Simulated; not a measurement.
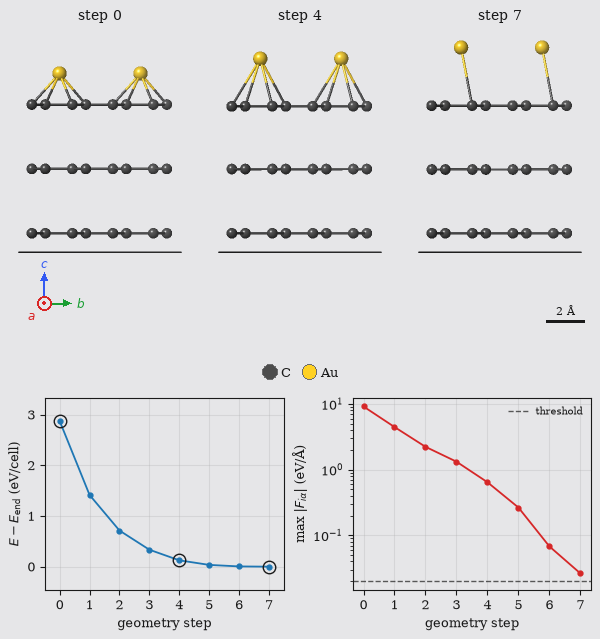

Frames of a constrained relaxation of a slab of composition AuC24 (cut from the Fmmm phase), marked on the history of the run. The picture is a ball-and-stick view of the 1 × 2 repeat of the cell, outlined in the plane, without the vacuum (origin shifted), seen along the a axis.

Case: Au put near a hollow C-C site. The slab is the (0 0 1) face of C with Au on it. 8 atoms are held fixed.

The calculation used an electronic-structure code, DFT PBE+D3(BJ), scalar-relativistic, plane waves, PAW.

The input:
```yaml
crystal:
  lattice:
    - [4.9312517591, 0.0, 0.0]
    - [-2.4656258796, 4.2683435428, 0.0]
    - [0.0, 0.0, 25.7842703309]
  atoms:
    - { symbol: C, position: [0.3333498312, 0.1666996624, 0.3296583495] }
    - { symbol: C, position: [0.3333498312, 0.6666996624, 0.3296583495] }
    - { symbol: C, position: [0.8333498312, 0.1666996624, 0.3296583495] }
    - { symbol: C, position: [0.8333498312, 0.6666996624, 0.3296583495] }
    - { symbol: C, position: [0.6666501688, 0.3333003376, 0.3296583495] }
    - { symbol: C, position: [0.6666501688, 0.8333003376, 0.3296583495] }
    - { symbol: C, position: [0.1666501688, 0.3333003376, 0.3296583495] }
    - { symbol: C, position: [0.1666501688, 0.8333003376, 0.3296583495] }
    - { symbol: C, position: [0.5833498312, 0.1666996624, 0.4612166648] }
    - { symbol: C, position: [0.5833498312, 0.6666996624, 0.4612166648] }
    - { symbol: C, position: [0.0833498312, 0.1666996624, 0.4612166648] }
    - { symbol: C, position: [0.0833498312, 0.6666996624, 0.4612166648] }
    - { symbol: C, position: [0.9166501688, 0.3333003376, 0.4612166648] }
    - { symbol: C, position: [0.9166501688, 0.8333003376, 0.4612166648] }
    - { symbol: C, position: [0.4166501688, 0.3333003376, 0.4612166648] }
    - { symbol: C, position: [0.4166501688, 0.8333003376, 0.4612166648] }
    - { symbol: C, position: [0.8333498312, 0.1666996624, 0.59277498] }
    - { symbol: C, position: [0.8333498312, 0.6666996624, 0.59277498] }
    - { symbol: C, position: [0.3333498312, 0.1666996624, 0.59277498] }
    - { symbol: C, position: [0.3333498312, 0.6666996624, 0.59277498] }
    - { symbol: C, position: [0.1666501688, 0.3333003376, 0.59277498] }
    - { symbol: C, position: [0.1666501688, 0.8333003376, 0.59277498] }
    - { symbol: C, position: [0.6666501688, 0.3333003376, 0.59277498] }
    - { symbol: C, position: [0.6666501688, 0.8333003376, 0.59277498] }
    - { symbol: Au, position: [0.5162672472, 0.5081999023, 0.6563796498], spin: 1.0 }
basis:
  ecutwfc: 420
kpoints:
  mp_grid: { grid: [6, 6, 1] }
hamiltonian:
  xc: pbe
  dispersion: d3bj
scf:
  occupations: { method: gaussian, width: 0.05 }
output:
  forces: true
  eigenvalues: true
  populations: true
  write_density: true
  write_potential: true
  elf: true
  volumetric_format: npy
magnetization:
  spin_polarized: true
relax:
  adjacent_minimum: "off"
  f_tol: 0.02
  max_steps: 70
  constraints: [{ sites: [0, 1, 2, 3, 4, 5, 6, 7] }]
efield:
  axis: 3
  dipole_correction: true
  ramp_width: 0.04
```

Command:
```bash
dft run input.yaml --threads 4 --pin off --max-ram 10240MiB --backend cpu --events-out ev --progress --plain --runs-dir out
```

Q: Describe the path.

A: The run was cut off at its time limit before the relaxation converged, so the last structure is only a point on the way. The largest move is that of Au25, 1.38 Å at 7° to the normal (+c side). By element the largest moves are Au 1.38 Å, C 0.06 Å. The cell stays as it was. Among the contacts that change: C21–Au25 2.218 → 3.494 Å, C19–Au25 2.195 → 3.442 Å, C20–Au25 2.195 → 3.440 Å, C23–Au25 2.150 → 3.331 Å. Near contacts open, among them: C19–Au25 (2.19 → 3.44 Å), C20–Au25 (2.20 → 3.44 Å), C21–Au25 (2.22 → 3.49 Å), C23–Au25 (2.15 → 3.33 Å). After 7 geometry steps the energy has fallen by 2.874 eV per cell of the calculation. Largest force component: 9.2 eV/Å at the start, 0.026 eV/Å at the end. The program noted that the starting moments weren't kept. Cost: 23 min on 4 threads of Intel(R) Xeon(R) Processor @ 2.50GHz (Skylake/Cascade Lake) (shared host), peak memory 2.2 GiB. From step 0 to 4: Au25 moves most (0.78 Å), energy −2.749 eV per cell of the calculation. From step 4 to 7: Au25 moves most (0.59 Å), energy −0.125 eV per cell of the calculation.

Limits of the set-up: the periodic images lie only 4.9 Å apart, so the values are limited by the cell's size.
